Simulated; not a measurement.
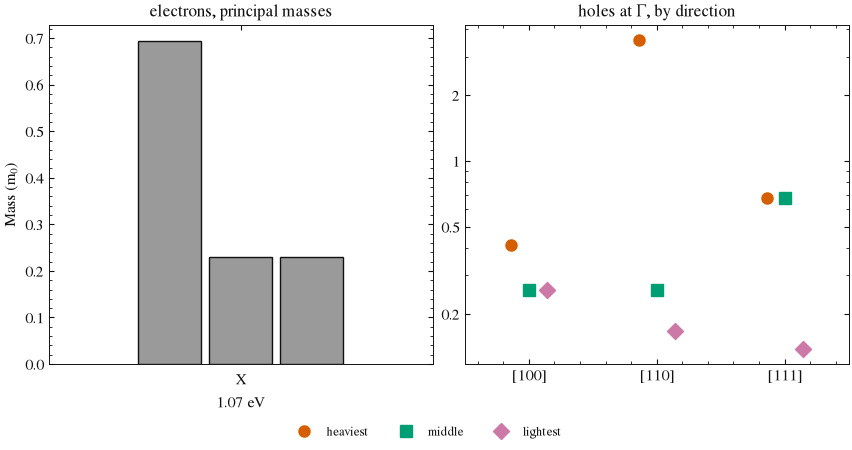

Effective masses at the band extrema of antifluorite-type Be2C, space group Fm-3m, 3 atoms in the primitive cell (cubic a = 4.330 Å), in units of the free-electron mass, from finite differences of the levels. Left, the three principal masses of each conduction valley, with its energy above the valence top; right, the masses of the bands that meet at the valence top.

Method: PBEsol, all-electron LAPW, no spin polarisation, no spin-orbit coupling, 8×8×8 k mesh.

Question: What are the masses of the lowest valley?

Answer: It lies at X, 1.07 eV above the valence top, with one mass of 0.694 and two of 0.23. Its 3 equivalent valleys give a density-of-states mass N^(2/3) (m1 m2 m3)^(1/3) = 0.691, and averaged over them a conductivity mass 3/(1/m1 + 1/m2 + 1/m3) = 0.296.

Question: How do the hole masses depend on direction?

Answer: Along [100] 0.415, 0.258 and 0.258; along [110] 3.57, 0.258 and 0.167; along [111] 0.676, 0.676 and 0.139.

LDA, GGA and most meta-GGA functionals understate gaps. Without spin-orbit coupling the bands that meet at the top aren't the heavy and light holes of experiment. An understated gap makes light masses too light.

Cost: the run behind this (3 atoms in its input) needed 2.8 s of wall time on one thread of Arm Neoverse V2, with a peak memory of 0.22 GiB. Launch command: `dft run input.yaml --threads 1 --pin off --max-ram 3072MiB --backend cpu --events-out ev --progress --plain --runs-dir out`. The host was shared with other jobs. The program was a development build.
